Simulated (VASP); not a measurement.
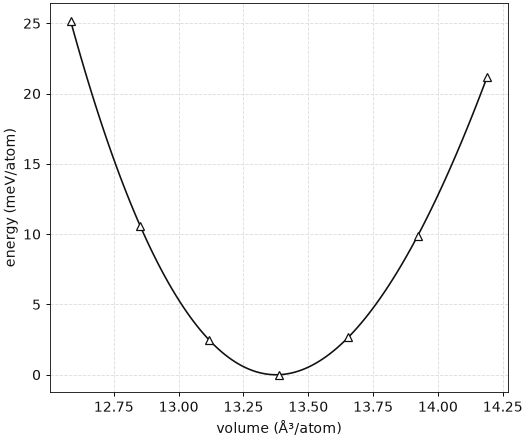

Plotted: energy against volume for LuNi₅, space group P6/mmm (No. 191).

Structure:
```
CELL_PARAMETERS angstrom
4.83400 0.00000 0.00000
-2.41700 4.18637 0.00000
0.00000 0.00000 3.96900
ATOMIC_POSITIONS crystal
Lu 0.00000 0.00000 0.00000
Ni 0.66667 0.33333 0.00000
Ni 0.33333 0.66667 0.00000
Ni 0.00000 0.50000 0.50000
Ni 0.50000 0.50000 0.50000
Ni 0.50000 0.00000 0.50000
```

Method: plane-wave DFT, collinear spins; energies at scaled volumes of the given cell, shape and fractions fixed, counted from the fit's minimum, third-order Birch-Murnaghan fit (VASP 6.6.1). Level: PBE, collinear spin.

```tsv
setting	value
k mesh	7×7×7
occupations	Fermi–Dirac
smearing width	0.05 eV
potentials	VASP PAW PBE potentials, recommended
wave cutoff	520 eV
```

From this curve and the settings, what does the calculation give for the pressure at the same points?

The pressure falls from 10.72 GPa at volume 12.58 Å³/atom to −7.93 GPa at 14.19 Å³/atom, and changes sign near 13.37 Å³/atom.

| volume (Å³/atom) | pressure (GPa) |
| --- | --- |
| 12.58 | 10.72 |
| 12.85 | 6.68 |
| 13.12 | 3.05 |
| 13.39 | −0.21 |
| 13.65 | −3.08 |
| 13.92 | −5.64 |
| 14.19 | −7.93 |

Note: the atomic fractions, and in a volume scan the shape, are frozen while scaling, which makes layered, chain and framework solids too stiff.

Wall-clock times with 6 atoms in the input: PBE equation of state (7 runs), 3 to 23 min each; PBE single point, 3.2 min. They ran on one MPI rank of Intel Xeon 6975P-C (Granite Rapids). Launch command: `mpirun -np 1 vasp_std > vasp.out`. This isn't a like-for-like benchmark. The hosts were shared with other jobs, which can slow a run.
